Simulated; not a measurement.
## CaF$_{2}$: geometry relaxation (part 1 of 2)

CaF$_{2}$ (3 atoms in the cell), computed with DFT PBEsol, scalar-relativistic, plane waves, PAW, no spin polarisation.

The structure derives from an entry of the Crystallography Open Database. It belongs to a series of runs on one base structure; here: relaxed at 20 GPa. Figures and captions count atoms from 1; the log counts them from 0 in places.

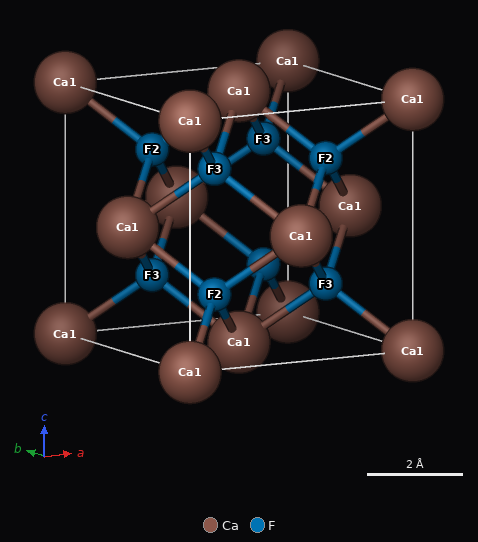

*The structure as given in the input (ball-and-stick view of the cell 4 times as large as that of the calculation, set on its symmetry axes, seen at an oblique angle; atoms are numbered from 1 in the order of the input).*

Near neighbours in the crystal (not all of them lie inside the picture): Ca has 8 F at 2.35 Å; F has 4 Ca at 2.35 Å.

Summary

```tsv
quantity	value
outcome	converged
space group (tolerance 0.01 Å)	Fm-3m (225)
electrons treated	24
free energy	−3400.5695 eV
Fermi energy	5.175 eV
gap on the k-point mesh	8.24 eV
pressure	20.00 GPa
final volume	33.91 Å³
largest force (length of the vector) at the end	under 0.001 eV/Å
final cell	a = 3.633 Å, b = 3.633 Å, c = 3.633 Å, α = 60.00°, β = 60.00°, γ = 60.00°
hardware	1 thread of Arm Neoverse V1, 24 GiB of memory available, shared host
wall time	13 s
peak memory	0.29 GiB
```

Remarks

The cell was relaxed to the target pressure of the input; what is minimised is then the enthalpy E + pV.

The input
```yaml
crystal:
  lattice:
    - [0.0, 2.7102879286, 2.7102879286]
    - [2.7102879286, 0.0, 2.7102879286]
    - [2.7102879286, 2.7102879286, 0.0]
  atoms:
    - { symbol: Ca, position: [0.0, 0.0, 0.0] }
    - { symbol: F, position: [0.25, 0.25, 0.25] }
    - { symbol: F, position: [0.75, 0.75, 0.75] }
basis:
  ecutwfc: 420
kpoints:
  mp_grid: { grid: [8, 8, 8] }
hamiltonian:
  xc: pbesol
scf:
  occupations: { method: fixed }
output:
  forces: true
  stress: true
  eigenvalues: true
  write_density: true
  write_potential: true
  elf: true
  volumetric_format: npy
relax:
  adjacent_minimum: "off"
  f_tol: 0.001
  max_steps: 60
  cell: { stress_tol: 0.02, p_target: 20.0 }
```

Launch command:
```bash
dft run input.yaml --threads 1 --pin off --max-ram 3072MiB --backend cpu --events-out ev --progress --plain --runs-dir out
```

Output
```
Engine: dft, aarch64-unknown-linux-gnu
Pseudopotentials: kind: paw
Pseudopotential: Ca, paw, valence charge 10, recommended cutoff 420 eV (normal), Ca.paw
Pseudopotential: F, paw, valence charge 7, recommended cutoff 420 eV (normal), F.paw
Functional definition: PBEsol
  exchange = pbesol_x
  correlation = pbesol_c
Crystal: 3 atoms, lattice volume = 39.818 Å³
Basis set: ecut = 420 eV, 749 PW (Γ), exchange–correlation on 54×54×54 points (8 copies of the dense FFT grid, shifted against one another)
Bands: 16, of which v1, the nominal top of the filled ones, is band 12 counted from 1 (11 counted from 0)
Symmetry: 48 space group operations
Space group: Fm-3m (ITA 225), of the structure as read, at distance tolerance 3.4e-5 Å
k-points: 29 of 512
Non-local potential: Ca, projectors of the file, l = 0: 3, l = 1: 2, l = 2: 2
Non-local potential: F, projectors of the file, l = 0: 2, l = 1: 2, l = 2: 1
PAW form: soft (Blöchl's): semilocal exchange-correlation on the pseudo side does not see the compensation charge
PAW frozen core: Ca, regenerated for the run's functional, and the local potential with it (the file was generated under x = pbe(κ = 0.804, μ = 0.2195149727645171), c = pbe(β = 0.06672455060314922))
PAW frozen core: F, regenerated for the run's functional, and the local potential with it (the file was generated under x = pbe(κ = 0.804, μ = 0.2195149727645171), c = pbe(β = 0.06672455060314922))
PAW one-centre angular grid: Ca, 110 points (default); XC on 64 Gauss nodes
PAW one-centre angular grid: F, 110 points (default); XC on 64 Gauss nodes
Initial density: superposition of atomic densities (neutral atoms: chi_scale 0, normalization atom), corrected by the library's trained network
Initial wavefunctions: pseudopotential atomic-orbital guess
Functional: x = pbesol(κ = 0.804, μ = 0.12345679012345678), c = pbesol(β = 0.046)
SCF iter   1: F=—  HF=-3400.902220 eV  |F-HF|=—  |Δ(HF+E_count)|=         —  Δρ=1.38e-2  dr2=4.70e-2  ethr=1.77e-3  ⟨swp⟩=4.5  Hψ=2333  notcnv=0  defer=27
preconditioner: auto → none  [insulator: Δε(μ)=7.084 eV  Ē_g=18.333 eV  n_scr=14 (ndim 8)  ℏωp=27.6 eV  f_vac=0.112  ε∞_Penn≈3.3]
SCF iter   2: F=—  HF=-3400.889722 eV  |F-HF|=—  |Δ(HF+E_count)|=   1.25e-2  Δρ=6.00e-3  dr2=7.85e-3  ethr=1.96e-4  ⟨swp⟩=2.1  Hψ=1061  notcnv=0  defer=54
SCF iter   3: F=—  HF=-3400.887323 eV  |F-HF|=—  |Δ(HF+E_count)|=   2.40e-3  Δρ=7.81e-4  dr2=1.66e-4  ethr=3.27e-5  ⟨swp⟩=2.0  Hψ=734  notcnv=0  defer=54
SCF iter   4: F=—  HF=-3400.887347 eV  |F-HF|=—  |Δ(HF+E_count)|=   2.44e-5  Δρ=2.58e-4  dr2=7.50e-6  ethr=6.91e-7  ⟨swp⟩=2.7  Hψ=854  notcnv=0  defer=54
SCF iter   5: F=—  HF=-3400.887230 eV  |F-HF|=—  |Δ(HF+E_count)|=   1.17e-4  Δρ=4.28e-5  dr2=5.36e-7  ethr=3.13e-8  ⟨swp⟩=2.8  Hψ=805  notcnv=0  defer=3
SCF iter   6: F=-3400.887230 eV  HF=-3400.887230 eV  |F-HF|=4.10e-9  |Δ(HF+E_count)|=   1.28e-8  Δρ=5.73e-6  dr2=7.43e-9  ethr=4.17e-10  ⟨swp⟩=9.9  Hψ=3644  notcnv=0
SCF 1 converged in 6 iterations: F = -3400.887230 eV  dr2 = 7.43e-9
  greatest PAW one-centre occupation: 0.996 electrons in one spin orbital (limit 2), on the Ca atom at site 0 (counted from 0), in its partial waves of l = 0
relax step   1: F+E_penalty+E_count = -3400.88723013 eV  Δ(F+E_penalty+E_count) = +0.000e0 eV  max|allowed force component| = 6.939e-18 eV/Å  Δτ_max = 0.0000 Å  P = -0.003 GPa  Ω = 39.818 Å³  (6 SCF iters, dr2 threshold 1.00e-7 eV, accepted)
Crystal: 3 atoms, lattice volume = 34.274 Å³
Basis set: ecut = 420 eV, 645 PW (Γ), exchange–correlation on 54×54×54 points (8 copies of the dense FFT grid, shifted against one another)
Initial density: handed on by an earlier stage of this run
Initial wavefunctions: those handed on with the density
iter 1 solved again at ethr=2.82e-4 eV; its pass at ethr=3.10e-3 eV (dr2=6.76e-2 eV) is discarded
SCF iter   1: F=—  HF=-3400.648263 eV  |F-HF|=—  |Δ(HF+E_count)|=         —  Δρ=1.12e-2  dr2=6.74e-2  ethr=2.82e-4  ⟨swp⟩=1.0  Hψ=2610  notcnv=0  defer=16
preconditioner: auto → none  [insulator: Δε(μ)=7.946 eV  Ē_g=19.017 eV  n_scr=14 (ndim 8)  ℏωp=29.8 eV  f_vac=0.058  ε∞_Penn≈3.4]
SCF iter   2: F=—  HF=-3400.623603 eV  |F-HF|=—  |Δ(HF+E_count)|=   2.47e-2  Δρ=7.94e-3  dr2=1.13e-2  ethr=2.81e-4  ⟨swp⟩=2.4  Hψ=898  notcnv=0  defer=46
SCF iter   3: F=—  HF=-3400.622128 eV  |F-HF|=—  |Δ(HF+E_count)|=   1.47e-3  Δρ=2.61e-3  dr2=2.01e-3  ethr=4.71e-5  ⟨swp⟩=2.0  Hψ=844  notcnv=0  defer=55
SCF iter   4: F=—  HF=-3400.622088 eV  |F-HF|=—  |Δ(HF+E_count)|=   3.95e-5  Δρ=7.40e-4  dr2=1.19e-4  ethr=8.38e-6  ⟨swp⟩=2.2  Hψ=705  notcnv=0  defer=55
SCF iter   5: F=—  HF=-3400.622205 eV  |F-HF|=—  |Δ(HF+E_count)|=   1.17e-4  Δρ=1.06e-4  dr2=2.52e-6  ethr=4.98e-7  ⟨swp⟩=3.0  Hψ=872  notcnv=0  defer=55
SCF iter   6: F=-3400.622210 eV  HF=-3400.622210 eV  |F-HF|=8.81e-8  |Δ(HF+E_count)|=   4.46e-6  Δρ=1.90e-5  dr2=1.04e-7  ethr=1.25e-9  ⟨swp⟩=11.8  Hψ=3782  notcnv=0
SCF 2 converged in 6 iterations: F = -3400.622210 eV  dr2 = 1.04e-7
relax step   2: F+E_penalty+E_count = -3400.62220970 eV  Δ(F+E_penalty+E_count) = +2.650e-1 eV  max|allowed force component| = 4.510e-17 eV/Å  Δτ_max = 0.0000 Å  P = +18.923 GPa  Ω = 34.274 Å³  energy of the carried Pulay correction = +2.396e-2 eV  (6 SCF iters, dr2 threshold 3.00e-7 eV, accepted)
Crystal: 3 atoms, lattice volume = 34.005 Å³
iter 1 solved again at ethr=8.41e-7 eV; its pass at ethr=3.10e-3 eV (dr2=2.02e-4 eV) is discarded
SCF iter   1: F=—  HF=-3400.590617 eV  |F-HF|=—  |Δ(HF+E_count)|=         —  Δρ=5.89e-4  dr2=1.89e-4  ethr=8.41e-7  ⟨swp⟩=2.0  Hψ=2470  notcnv=0  defer=41
preconditioner: auto → none  [insulator: Δε(μ)=8.212 eV  Ē_g=19.268 eV  n_scr=14 (ndim 8)  ℏωp=29.9 eV  f_vac=0.087  ε∞_Penn≈3.4]
SCF iter   2: F=—  HF=-3400.590580 eV  |F-HF|=—  |Δ(HF+E_count)|=   3.66e-5  Δρ=3.88e-4  dr2=2.95e-5  ethr=7.87e-7  ⟨swp⟩=2.0  Hψ=865  notcnv=0  defer=55
SCF iter   3: F=—  HF=-3400.590579 eV  |F-HF|=—  |Δ(HF+E_count)|=   1.13e-6  Δρ=1.38e-4  dr2=5.42e-6  ethr=1.23e-7  ⟨swp⟩=2.0  Hψ=783  notcnv=0  defer=55
SCF iter   4: F=—  HF=-3400.590580 eV  |F-HF|=—  |Δ(HF+E_count)|=   3.62e-7  Δρ=4.26e-5  dr2=4.27e-7  ethr=2.26e-8  ⟨swp⟩=2.0  Hψ=631  notcnv=0  defer=55
SCF iter   5: F=-3400.590580 eV  HF=-3400.590580 eV  |F-HF|=1.57e-8  |Δ(HF+E_count)|=   3.20e-7  Δρ=5.82e-6  dr2=8.69e-9  ethr=1.25e-9  ⟨swp⟩=10.8  Hψ=3524  notcnv=0
SCF 3 converged in 5 iterations: F = -3400.590580 eV  dr2 = 8.69e-9
relax step   3: F+E_penalty+E_count = -3400.59057984 eV  Δ(F+E_penalty+E_count) = +3.163e-2 eV  max|allowed force component| = 3.161e-17 eV/Å  Δτ_max = 0.0000 Å  P = +20.242 GPa  Ω = 34.005 Å³  energy of the carried Pulay correction = +2.522e-2 eV  (5 SCF iters, dr2 threshold 3.00e-7 eV, accepted)
Crystal: 3 atoms, lattice volume = 34.054 Å³
iter 1 solved again at ethr=2.63e-8 eV; its pass at ethr=3.10e-3 eV (dr2=6.32e-6 eV) is discarded
SCF iter   1: F=—  HF=-3400.596495 eV  |F-HF|=—  |Δ(HF+E_count)|=         —  Δρ=1.05e-4  dr2=5.83e-6  ethr=2.63e-8  ⟨swp⟩=2.0  Hψ=2397  notcnv=0
preconditioner: auto → none  [insulator: Δε(μ)=8.219 eV  Ē_g=19.273 eV  n_scr=14 (ndim 8)  ℏωp=29.8 eV  f_vac=0.087  ε∞_Penn≈3.4]
SCF iter   2: F=—  HF=-3400.596521 eV  |F-HF|=—  |Δ(HF+E_count)|=   2.62e-5  Δρ=6.38e-5  dr2=8.30e-7  ethr=2.43e-8  ⟨swp⟩=2.1  Hψ=765  notcnv=0
SCF iter   3: F=—  HF=-3400.596521 eV  |F-HF|=—  |Δ(HF+E_count)|=   5.29e-8  Δρ=2.67e-5  dr2=1.80e-7  ethr=6.12e-10  ⟨swp⟩=10.0  Hψ=3531  notcnv=0
SCF iter   4: F=-3400.596521 eV  HF=-3400.596521 eV  |F-HF|=3.28e-9  |Δ(HF+E_count)|=   2.03e-8  Δρ=7.96e-6  dr2=1.37e-8  ethr=6.12e-10  ⟨swp⟩=9.0  Hψ=3064  notcnv=0
SCF 4 converged in 4 iterations: F = -3400.596521 eV  dr2 = 1.37e-8
relax step   4: F+E_penalty+E_count = -3400.59652133 eV  Δ(F+E_penalty+E_count) = -5.941e-3 eV  max|allowed force component| = 3.354e-17 eV/Å  Δτ_max = 0.0000 Å  P = +19.998 GPa  Ω = 34.054 Å³  energy of the carried Pulay correction = +2.499e-2 eV  (4 SCF iters, dr2 threshold 1.47e-7 eV, accepted)
Basis set: ecut = 420 eV, 645 PW (Γ), exchange–correlation on 50×50×50 points (8 copies of the dense FFT grid, shifted against one another)
Initial wavefunctions: pseudopotential atomic-orbital guess (no wavefunctions were taken with the density)
iter 1 solved again at ethr=7.42e-7 eV; its pass at ethr=3.10e-3 eV (dr2=1.78e-4 eV) is discarded
SCF iter   1: F=—  HF=-3400.587035 eV  |F-HF|=—  |Δ(HF+E_count)|=         —  Δρ=1.01e-3  dr2=4.73e-5  ethr=7.42e-7  ⟨swp⟩=2.0  Hψ=3520  notcnv=0  defer=55
preconditioner: auto → none  [insulator: Δε(μ)=8.214 eV  Ē_g=19.271 eV  n_scr=14 (ndim 8)  ℏωp=29.8 eV  f_vac=0.080  ε∞_Penn≈3.4]
SCF iter   2: F=—  HF=-3400.587326 eV  |F-HF|=—  |Δ(HF+E_count)|=   2.91e-4  Δρ=4.33e-4  dr2=1.56e-5  ethr=1.97e-7  ⟨swp⟩=2.0  Hψ=783  notcnv=0  defer=27
SCF iter   3: F=—  HF=-3400.587332 eV  |F-HF|=—  |Δ(HF+E_count)|=   5.96e-6  Δρ=2.16e-4  dr2=2.52e-6  ethr=6.52e-8  ⟨swp⟩=2.0  Hψ=635  notcnv=0  defer=3
SCF iter   4: F=—  HF=-3400.587336 eV  |F-HF|=—  |Δ(HF+E_count)|=   3.54e-6  Δρ=1.37e-5  dr2=1.50e-8  ethr=1.05e-8  ⟨swp⟩=2.0  Hψ=783  notcnv=0
SCF iter   5: F=—  HF=-3400.587336 eV  |F-HF|=—  |Δ(HF+E_count)|=   2.24e-8  Δρ=3.12e-6  dr2=8.33e-10  ethr=6.25e-11  ⟨swp⟩=2.4  Hψ=805  notcnv=0
SCF iter   6: F=-3400.587336 eV  HF=-3400.587336 eV  |F-HF|=1.82e-12  |Δ(HF+E_count)|=   1.20e-9  Δρ=1.36e-7  dr2=3.47e-12  ethr=1.00e-12  ⟨swp⟩=5.0  Hψ=2837  notcnv=0
SCF 5 converged in 6 iterations: F = -3400.587336 eV  dr2 = 3.47e-12
relax step   5: F+E_penalty+E_count = -3400.58733588 eV  Δ(F+E_penalty+E_count) = +9.185e-3 eV  max|allowed force component| = 3.932e-17 eV/Å  Δτ_max = 0.0000 Å  P = +19.279 GPa  Ω = 34.054 Å³  stress off target by 7.21e-1 GPa  SCF on the basis re-selected at this cell (its energy is not comparable with the rows above)  (6 SCF iters)
basis re-selected at this cell: Δ(F+E_penalty+E_count) = +9.185e-3 eV, ΔP = -0.718 GPa vs the last step (what re-selecting the basis moved, of the pressure what is left beyond the Pulay correction that the steps carried, after the strain that the cell walked since its last selection, with what the two solves' SCF thresholds leave and, on support functions, any second-order correction that the steps lacked; it is no measure of the basis error at this ecutwfc). The dense FFT grid was sized anew with the basis: this SCF ran on 25×25×25 points, the steps before it on 27×27×27, so part of this shift can come from that change (see relax.cell in the input reference). This SCF's stress stands 7.21e-1 GPa from its target on what of the cell is left free (relax.cell.stress_tol is 2.00e-2 GPa) and its largest allowed force component is 3.93e-17 eV/Å (relax.f_tol is 1.00e-3 eV/Å): not within both, so this SCF does not close the relaxation
Crystal: 3 atoms, lattice volume = 33.909 Å³
iter 1 solved again at ethr=2.35e-7 eV; its pass at ethr=3.10e-3 eV (dr2=5.65e-5 eV) is discarded
SCF iter   1: F=—  HF=-3400.569995 eV  |F-HF|=—  |Δ(HF+E_count)|=         —  Δρ=3.25e-4  dr2=5.30e-5  ethr=2.35e-7  ⟨swp⟩=2.0  Hψ=2447  notcnv=0  defer=3
preconditioner: auto → none  [insulator: Δε(μ)=8.236 eV  Ē_g=19.289 eV  n_scr=14 (ndim 8)  ℏωp=29.9 eV  f_vac=0.078  ε∞_Penn≈3.4]
SCF iter   2: F=—  HF=-3400.570247 eV  |F-HF|=—  |Δ(HF+E_count)|=   2.52e-4  Δρ=2.08e-4  dr2=8.14e-6  ethr=2.21e-7  ⟨swp⟩=2.0  Hψ=868  notcnv=0  defer=55
SCF iter   3: F=—  HF=-3400.570247 eV  |F-HF|=—  |Δ(HF+E_count)|=   1.17e-7  Δρ=8.04e-5  dr2=1.69e-6  ethr=3.39e-8  ⟨swp⟩=2.0  Hψ=783  notcnv=0  defer=55
SCF iter   4: F=-3400.570247 eV  HF=-3400.570247 eV  |F-HF|=6.86e-8  |Δ(HF+E_count)|=   1.23e-9  Δρ=2.34e-5  dr2=1.20e-7  ethr=1.25e-9  ⟨swp⟩=8.8  Hψ=3597  notcnv=0
SCF 6 converged in 4 iterations: F = -3400.570247 eV  dr2 = 1.20e-7
relax step   6: F+E_penalty+E_count = -3400.57024690 eV  Δ(F+E_penalty+E_count) = +1.709e-2 eV  max|allowed force component| = 4.125e-17 eV/Å  Δτ_max = 0.0000 Å  P = +20.027 GPa  Ω = 33.909 Å³  energy of the carried Pulay correction = +6.501e-4 eV  (4 SCF iters, dr2 threshold 3.00e-7 eV, accepted)
Crystal: 3 atoms, lattice volume = 33.914 Å³
iter 1 solved again at ethr=4.75e-10 eV; its pass at ethr=3.10e-3 eV (dr2=1.14e-7 eV) is discarded
SCF iter   1: F=—  HF=-3400.570560 eV  |F-HF|=—  |Δ(HF+E_count)|=         —  Δρ=2.32e-5  dr2=1.24e-7  ethr=4.75e-10  ⟨swp⟩=2.8  Hψ=2434  notcnv=0
preconditioner: auto → none  [insulator: Δε(μ)=8.242 eV  Ē_g=19.295 eV  n_scr=14 (ndim 8)  ℏωp=29.9 eV  f_vac=0.080  ε∞_Penn≈3.4]
SCF iter   2: F=—  HF=-3400.570830 eV  |F-HF|=—  |Δ(HF+E_count)|=   2.71e-4  Δρ=7.74e-6  dr2=9.95e-9  ethr=4.75e-10  ⟨swp⟩=2.0  Hψ=812  notcnv=0
SCF iter   3: F=-3400.570830 eV  HF=-3400.570830 eV  |F-HF|=3.55e-9  |Δ(HF+E_count)|=   1.76e-8  Δρ=2.75e-6  dr2=1.47e-9  ethr=7.32e-12  ⟨swp⟩=7.7  Hψ=2807  notcnv=0
SCF 7 converged in 3 iterations: F = -3400.570830 eV  dr2 = 1.47e-9
relax step   7: F+E_penalty+E_count = -3400.57083049 eV  Δ(F+E_penalty+E_count) = -5.836e-4 eV  max|allowed force component| = 4.587e-17 eV/Å  Δτ_max = 0.0000 Å  P = +20.002 GPa  Ω = 33.914 Å³  energy of the carried Pulay correction = +6.284e-4 eV  (3 SCF iters, dr2 threshold 1.76e-9 eV, accepted)
iter 1 solved again at ethr=8.48e-7 eV; its pass at ethr=3.10e-3 eV (dr2=2.04e-4 eV) is discarded
SCF iter   1: F=—  HF=-3400.569917 eV  |F-HF|=—  |Δ(HF+E_count)|=         —  Δρ=5.54e-5  dr2=1.73e-7  ethr=8.48e-7  ⟨swp⟩=2.0  Hψ=3517  notcnv=0  defer=54
eigensolver tolerance schedule: the retry pair's looser diagonalisation over-reported the residual by 1177.78 of it (diagonalisation noise at 0.48 of the residual, at the tolerance the schedule requests for it); recorded, not acted on — ethr = c·dr2/N_el stays at c = 1.0e-1
preconditioner: auto → none  [insulator: Δε(μ)=8.242 eV  Ē_g=19.294 eV  n_scr=14 (ndim 8)  ℏωp=29.9 eV  f_vac=0.080  ε∞_Penn≈3.4]
SCF iter   2: F=—  HF=-3400.570187 eV  |F-HF|=—  |Δ(HF+E_count)|=   2.71e-4  Δρ=2.40e-5  dr2=9.09e-8  ethr=7.19e-10  ⟨swp⟩=2.2  Hψ=823  notcnv=0  defer=15
SCF iter   3: F=—  HF=-3400.570187 eV  |F-HF|=—  |Δ(HF+E_count)|=   4.79e-9  Δρ=1.33e-5  dr2=7.96e-9  ethr=3.79e-10  ⟨swp⟩=2.0  Hψ=638  notcnv=0  defer=15
SCF iter   4: F=—  HF=-3400.570187 eV  |F-HF|=—  |Δ(HF+E_count)|=   5.72e-9  Δρ=4.86e-6  dr2=1.09e-9  ethr=3.32e-11  ⟨swp⟩=2.0  Hψ=813  notcnv=0  defer=15
SCF iter   5: F=—  HF=-3400.570187 eV  |F-HF|=—  |Δ(HF+E_count)|=  9.19e-10  Δρ=1.27e-6  dr2=1.47e-10  ethr=4.56e-12  ⟨swp⟩=2.0  Hψ=638  notcnv=0  defer=15
SCF iter   6: F=—  HF=-3400.570187 eV  |F-HF|=—  |Δ(HF+E_count)|=  1.07e-10  Δρ=3.30e-7  dr2=1.27e-11  ethr=1.00e-12  ⟨swp⟩=2.9  Hψ=827  notcnv=0  defer=15
SCF iter   7: F=-3400.570187 eV  HF=-3400.570187 eV  |F-HF|=9.09e-13  |Δ(HF+E_count)|=  1.41e-11  Δρ=3.85e-8  dr2=2.14e-13  ethr=1.00e-12  ⟨swp⟩=7.5  Hψ=2669  notcnv=0
SCF 8 converged in 7 iterations: F = -3400.570187 eV  dr2 = 2.14e-13
relax step   8: F+E_penalty+E_count = -3400.57018749 eV  Δ(F+E_penalty+E_count) = +6.430e-4 eV  max|allowed force component| = 3.585e-17 eV/Å  Δτ_max = 0.0000 Å  P = +19.973 GPa  Ω = 33.914 Å³  stress off target by 2.74e-2 GPa  SCF on the basis re-selected at this cell (its energy is not comparable with the rows above)  (7 SCF iters)
basis re-selected at this cell: Δ(F+E_penalty+E_count) = +6.430e-4 eV, ΔP = -0.029 GPa vs the last step (what re-selecting the basis moved, of the pressure what is left beyond the Pulay correction that the steps carried, after the strain that the cell walked since its last selection, with what the two solves' SCF thresholds leave and, on support functions, any second-order correction that the steps lacked; it is no measure of the basis error at this ecutwfc). This SCF's stress stands 2.74e-2 GPa from its target on what of the cell is left free (relax.cell.stress_tol is 2.00e-2 GPa) and its largest allowed force component is 3.59e-17 eV/Å (relax.f_tol is 1.00e-3 eV/Å): not within both, so this SCF does not close the relaxation
iter 1 solved again at ethr=4.30e-10 eV; its pass at ethr=3.10e-3 eV (dr2=1.03e-7 eV) is discarded
```
